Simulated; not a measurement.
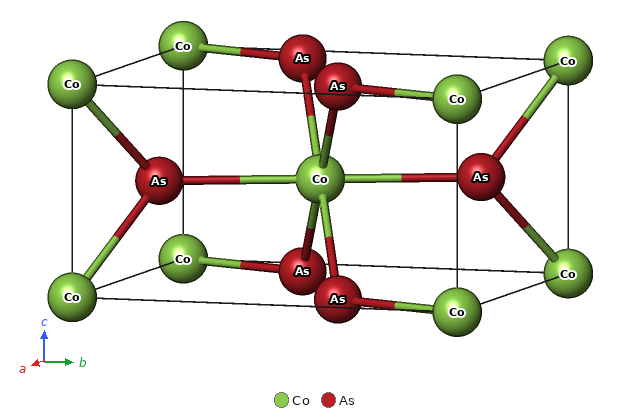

An orthographic ball-and-stick view of the structure, slightly off an axis. The frame is the conventional unit cell; atoms at its boundary are shown with their periodic copies. Cell: a = 5.11 Å, b = 5.90 Å, c = 3.12 Å, α = 90.00°, β = 90.00°, γ = 90.00°.

It goes back to a structure listed in the Materials Project. Earlier steps of the study may have refined or changed the cell and positions. The program was used for an electronic-structure calculation on it.

> Notes on the structure:

It has the composition CoAs2. It is primitive orthorhombic, space group Pnnm (No. 58). Counting shared atoms by their share gives 2 Co, 4 As, or 6 atoms. Co is linked to six As in a distorted octahedral arrangement at about 2.4 Å. Each As atom has three Co and one As (about 2.4 Å to Co, 2.5 Å to As) around it. The bonds build a three-dimensional framework.

Calculation details: DFT PBE, scalar-relativistic, plane waves, PAW; a cutoff energy of 420 eV, an 8×6×12 k-point grid, Gaussian smearing of 0.1 eV, no spin polarisation (a spin-restricted run, not always the ground state).

> What is the electronic character?

No gap: in this calculation bands cross the Fermi level.

> What charge does Bader's analysis assign to each element?

Co +0.08 e; As -0.04 e.

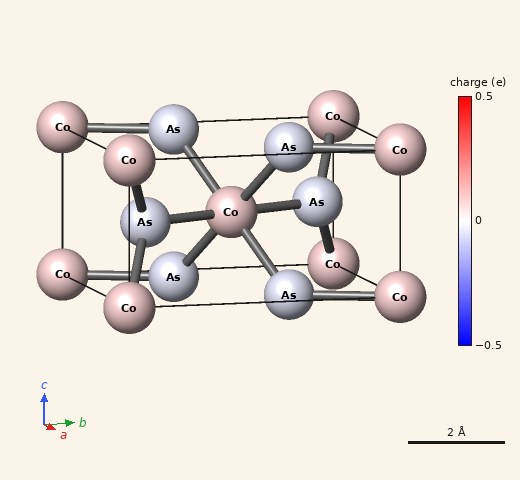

The atoms coloured by those charges. The run's cell of 6 atoms is drawn.

> Is this an equilibrium geometry for the method given?

Yes. All forces vanish to within 0.01 eV/Å. The pressure is 0.0 GPa, close to zero.

Time and hardware: the PBE single point behind this (6 atoms in its input) took 3.6 min of wall time on one thread of Arm Neoverse V1. Launch command: `dft run input.yaml --threads 1 --pin off --max-ram 2560MiB --backend cpu --events-out ev --progress --plain --runs-dir out`. The host was shared with other jobs. The program was a development build.
